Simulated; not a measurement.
System: CoSi₂, space group Fm-3m (No. 225).

The given structure:
```yaml
crystal:
  lattice:
    - [0.00000, 2.68250, 2.68250]
    - [2.68250, 0.00000, 2.68250]
    - [2.68250, 2.68250, 0.00000]
  atoms:
    - { symbol: Co, position: [0.00000, 0.00000, 0.00000] }
    - { symbol: Si, position: [0.25000, 0.25000, 0.25000] }
    - { symbol: Si, position: [0.75000, 0.75000, 0.75000] }
```

Input of one of the runs behind the figure:
```
crystal:
  lattice:
    - [0.0, 2.6825, 2.6825]
    - [2.6825, 0.0, 2.6825]
    - [2.6825, 2.6825, 0.0]
  atoms:
    - { symbol: Co, position: [0.0, 0.0, 0.0], spin: 2.0 }
    - { symbol: Si, position: [0.25, 0.25, 0.25] }
    - { symbol: Si, position: [0.75, 0.75, 0.75] }
magnetization:
  spin_polarized: true
kpoints:
  mp_grid: { grid: [11, 11, 11] }
  band_path:
    path:
      - [0.0, 0.0, 0.0]
      - [0.5, 0.0, 0.5]
      - [0.625, 0.25, 0.625]
      - [0.375, 0.375, 0.75]
      - [0.0, 0.0, 0.0]
      - [0.5, 0.5, 0.5]
      - [0.5, 0.25, 0.75]
      - [0.5, 0.0, 0.5]
    npoints: 8
scf:
  occupations: { method: fermi_dirac, width: 0.05 }
hamiltonian:
  xc: pbesol
  pseudopotentials: { kind: all_electron, datasets: crystal }
output:
  forces: true
  stress: true
  eigenvalues: true
  efg: { contact_densities: true }
```

Command:
```bash
dft run input.yaml --threads 1 --pin off --max-ram 6144MiB --backend cpu --events-out ev --progress --plain --runs-dir out
```

Method: periodic Kohn-Sham DFT of a crystal at fixed atoms, scaled to the stated factor times the given cell; pressure positive in compression. Level: PBEsol, collinear spin. The state reached is without moments.

method all-electron PAW; relativity scalar; k mesh 11×11×11; occupations Fermi–Dirac; smearing width 0.05 eV; nucleus Gaussian.

V(given) is 12.87 Å³/atom.

Describe the result: the pressure against V/V(given). The V/V(given) takes the values 0.94, 0.96, 0.98, 0.99, 1.00, 1.01, 1.02, 1.04, 1.06.

The pressure falls from 6.7 GPa at V/V(given) 0.94 to −14.0 GPa at 1.06, and changes sign near 0.97. The volume at zero pressure from a fit of the pressures is 12.5 Å³/atom. The bulk modulus from that fit is 194 GPa.

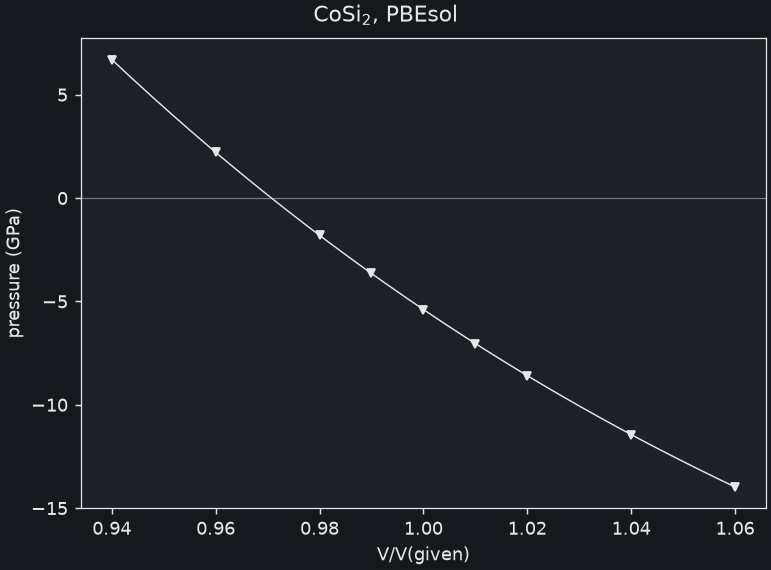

Caveats: the moment on Co can depend on the start.

Time and hardware: 9 timed runs behind this (inputs of 3 atoms) needed 20 to 41 s of wall time each (median 24 s), on one thread of Arm Neoverse V1. The hosts were shared with other jobs. The program was a development build.
